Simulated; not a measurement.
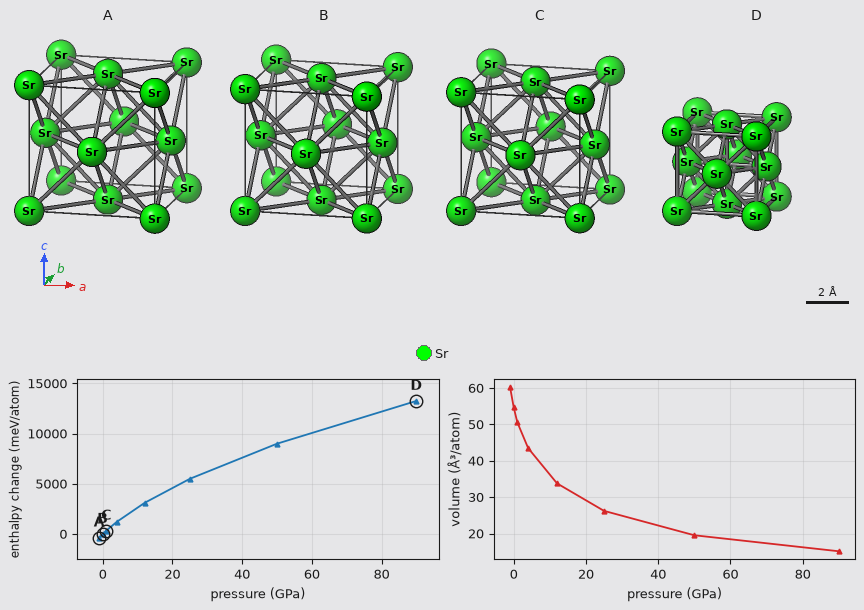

Members of a series of calculations on solid Sr (set up in Fm-3m), marked on the first curve. Style: ball-and-stick. Shown: the conventional cell (4 times the calculation's cell), slightly off an axis. Lengths and directions refer to the drawn axes.

Level of theory: DFT PBE, scalar-relativistic, plane waves, PAW. Settings: plane-wave cutoff 420 eV; occupations gaussian; smearing width 0.1 eV; no spin polarisation. The k-mesh is chosen for each cell (12×12×12, 14×14×14, 16×16×16, 18×18×18).

Describe the series.

Answer. The structure is relaxed at several pressures. A (pressure −1.0 GPa): enthalpy change −358 meV/atom, volume 60.22 Å³ per atom. B (pressure 0.0 GPa): enthalpy change 0.0 meV/atom, volume 54.70 Å³ per atom. C (pressure 1.0 GPa): enthalpy change 327 meV/atom, volume 50.58 Å³ per atom. D (pressure 90.0 GPa): enthalpy change 13258 meV/atom, volume 15.13 Å³ per atom. The rest compares A with D. The volume changes by −74.9 %, with a = b = c 6.222 → 3.926 Å (−36.9 %). Near-neighbour distances before and after: Sr–Sr 6.222 → 3.926 Å, Sr–Sr 4.400 → 2.776 Å.

Time and hardware: 8 of the runs behind this took 8.5 to 17 s of wall time each (median 10 s), on one thread of Arm Neoverse V1. Of these: PBE cell relaxation, 9.2 s. The hosts were shared, so the times are rough. The program was a development build.
